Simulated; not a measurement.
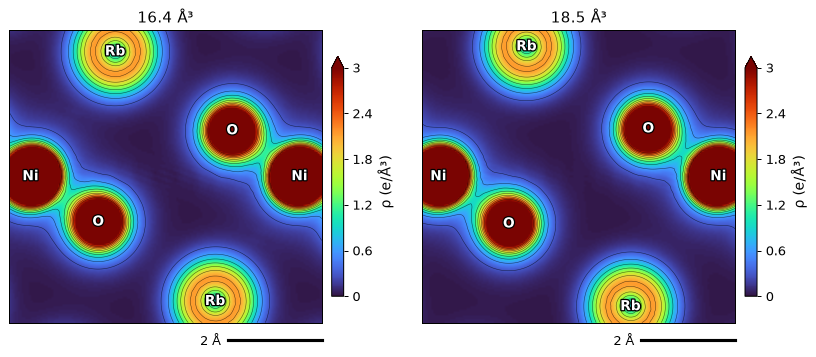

RbNa2NiO2. The valence charge density (pseudo) of cells scaled evenly to different volumes (given per atom above each panel), on the (11̄0) plane of each (indices in the axes of the cell below), at one length scale and on one colour scale.

A structure from a database of computed crystals, not necessarily the ambient phase; spin-polarised.

Computed with an electronic-structure code, Kohn-Sham DFT of a periodic cell, PBE, built-in PAW.

Core electrons are frozen (PAW), and the valence fields are smoothed inside the atomic spheres.

The largest cell:

```xyz
6
Lattice="-2.3692 2.3692 4.9505 2.3692 -2.3692 4.9505 2.3692 2.3692 -4.9505" Properties=species:S:1:pos:R:3 pbc="T T T"
Rb    0.0000    0.0000    0.0000
Ni    0.0000    0.0000    4.9505
Na    0.0000    2.3692    2.4753
Na    2.3692    0.0000    2.4753
O     0.0000    0.0000    3.1398
O     0.0000    0.0000    6.7612
```

| volume (Å³/atom) | Ni–O contact in the plane (Å) | ρ at its midpoint (e/Å³) | pressure (GPa) | largest moment (μB) | 
| --- | --- | --- | --- | --- |
| 16.43 | 1.740 | 1.112 | 4.0 | 0.71 | 
| 17.13 | 1.764 | ? | ? | ? | 
| 18.52 | 1.811 | 0.932 | −2.5 | 0.74 | 

### What values belong in the row with question marks?

Over the known rows ln ρ falls by 2.49 per Å of Ni–O distance (the line through the two), which gives 1.048 e/Å³ at 1.764 Å; the calculation gives 1.052 e/Å³. For the pressure, a straight line in volume between the neighbouring rows gives 1.8 GPa; the calculation gives 1.4, lower because pressure rises ever faster on compression. For the largest moment, a straight line in volume between the neighbouring rows gives 0.72 μB; the calculation gives 0.72.

Timing: 3 timed runs behind this (PBE single point; inputs of 6 atoms) took 18 to 20 s of wall time each, on 2 threads of Arm Neoverse V2. Launch command: `dft run input.yaml --threads 2 --pin off --max-ram 5120MiB --backend cpu --events-out ev --progress --plain --runs-dir out`. The hosts were shared with other jobs. The program was a development build.
